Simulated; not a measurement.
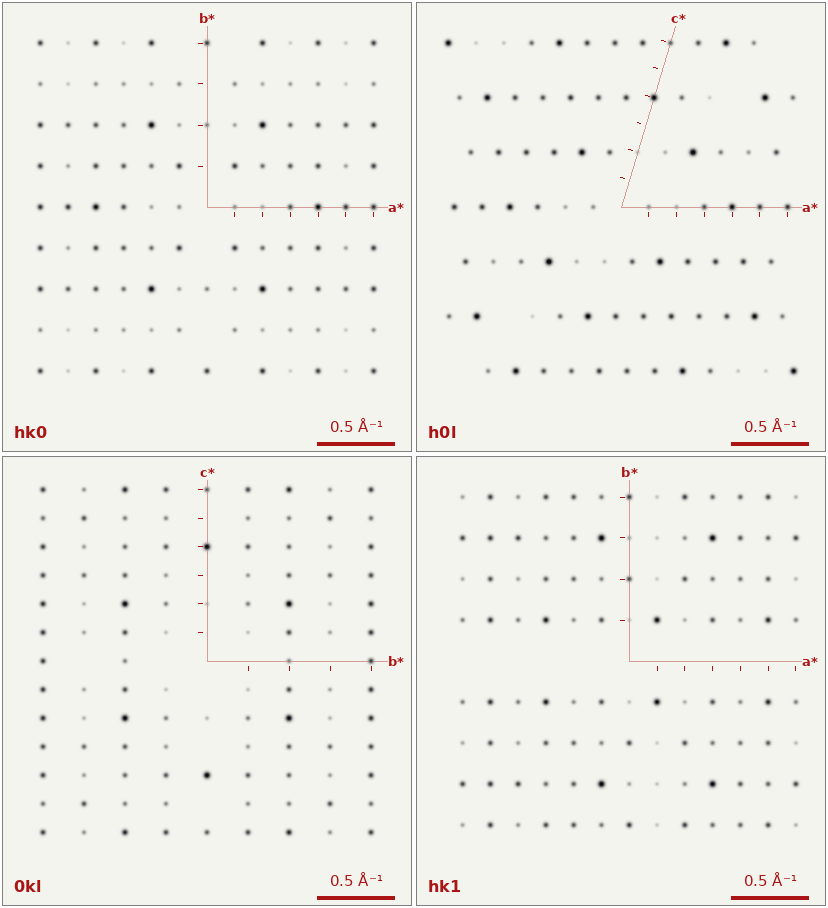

Simulated precession-type sections (neutrons; kinematic intensities, B = 0.5 Å²). The ticks mark integer indices of the conventional cell.

Question: Read the reciprocal cell and give the direct cell.

Answer: a* = 0.182, b* = 0.268, c* = 0.187 Å⁻¹, β* = 73.2°; the cell is monoclinic with a = 5.75 Å, b = 3.73 Å, c = 5.59 Å, β = 106.80°.

Question: Which reflection conditions do the layers show?

Answer: Reflections are present only under these conditions. hkl: no condition; hk0: no condition; h0l: l = 2n; 0kl: no condition; h00: no condition; 0k0: k = 2n; 00l: l = 2n. The lattice is primitive (P). A few very weak reflections are below the display threshold.

Question: Which space groups fit?

Answer: The intensities have Laue symmetry 2/m (the hk0 layer shows 2mm, hk1 shows m). With these conditions only P2_1/c (No. 14) fits. The compound is AgO. Structure: the geometry relaxed with DFT PBE, scalar-relativistic, plane waves, PAW.

The PBE cell relaxation behind this (8 atoms in its input) took 82 s of wall time on 8 threads (processor not recorded). Launch command: `dft run input.yaml --threads 8 --pin off --max-ram 12288MiB --backend cpu --events-out ev --progress --plain --runs-dir out`. The program was a development build.
